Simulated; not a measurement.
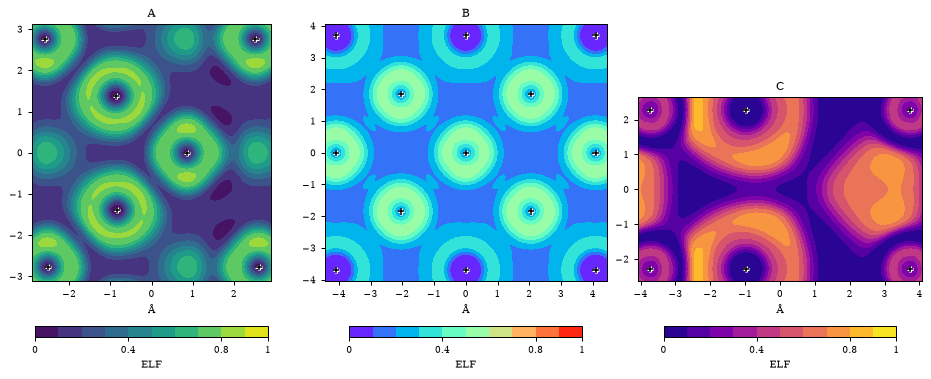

The electron localisation function of 3 systems, each on a plane through atoms (crosses mark nuclei in the plane).

Theory: DFT, PBEsol, PAW with the program's default frozen-core files, scalar-relativistic.

System 1: MgTe, the (11̄0) plane of the conventional cell. Space group P6₃mc.

System 2: NbN, the (010) plane of the standardised cell. Space group P-1; changed on purpose from its base cell (equal xy, yz and zx shear strains of -1 %, PAW files); computed pressure about −4 GPa in this cell.

```yaml
crystal:
  lattice:
    - [4.43765, 2.54725, -0.03510]
    - [-1.49635, 2.57692, -0.00543]
    - [-0.02769, -0.02769, 5.53800]
  atoms:
    - { symbol: Nb, position: [0.16667, 0.50000, 0.25000] }
    - { symbol: Nb, position: [0.66667, 0.00000, 0.25000] }
    - { symbol: Nb, position: [0.33333, 0.00000, 0.75000] }
    - { symbol: Nb, position: [0.83333, 0.50000, 0.75000] }
    - { symbol: N, position: [0.00000, 0.00000, 0.00000] }
    - { symbol: N, position: [0.50000, 0.50000, 0.00000] }
    - { symbol: N, position: [0.00000, 0.00000, 0.50000] }
    - { symbol: N, position: [0.50000, 0.50000, 0.50000] }
```

System 3: TlPd₃, the (010) plane of the conventional cell. Space group I4/mmm; computed pressure about 7 GPa in this cell; computed without spin polarisation.

```
CELL_PARAMETERS angstrom
4.08997 0.00000 0.00000
0.00000 4.08997 0.00000
0.00000 0.00000 7.39568
ATOMIC_POSITIONS crystal
Tl 0.00000 0.00000 0.00000
Tl 0.50000 0.50000 0.50000
Pd 0.00000 0.50000 0.25000
Pd 0.50000 0.00000 0.75000
Pd 0.50000 0.00000 0.25000
Pd 0.00000 0.50000 0.75000
Pd 0.00000 0.00000 0.50000
Pd 0.50000 0.50000 0.00000
```

**Which map belongs to which system?**

Panel A is system 2, NbN: the plane holds Nb and N. Nb–N (2.18 Å): the ELF peaks at about 0.80 in the valence shell of N, 0.7 Å from its nucleus, and drops to about 0.20 between the two atoms: no localised pair shows between them. Panel B is system 3, TlPd₃: the plane holds Tl and Pd. Tl–Pd (2.76 Å): the ELF is about 0.20 at the midpoint: no shared electron pair shows on this line. Panel C is system 1, MgTe: the plane holds Mg and Te. Mg–Te (2.75 Å): the ELF peaks at about 0.85 in the valence shell of Te, 1.4 Å from its nucleus, and is about 0.85 at the midpoint.

Timing: 3 timed runs behind this (inputs of 4 atoms) needed 29 to 52 s of wall time each, on one thread of Arm Neoverse N1 or Arm Neoverse V1. Launch command of the longest: `dft run input.yaml --threads 1 --pin off --max-ram 4096MiB --backend cpu --events-out ev --progress --plain --runs-dir out`. The hosts were shared, and the program was a development build.
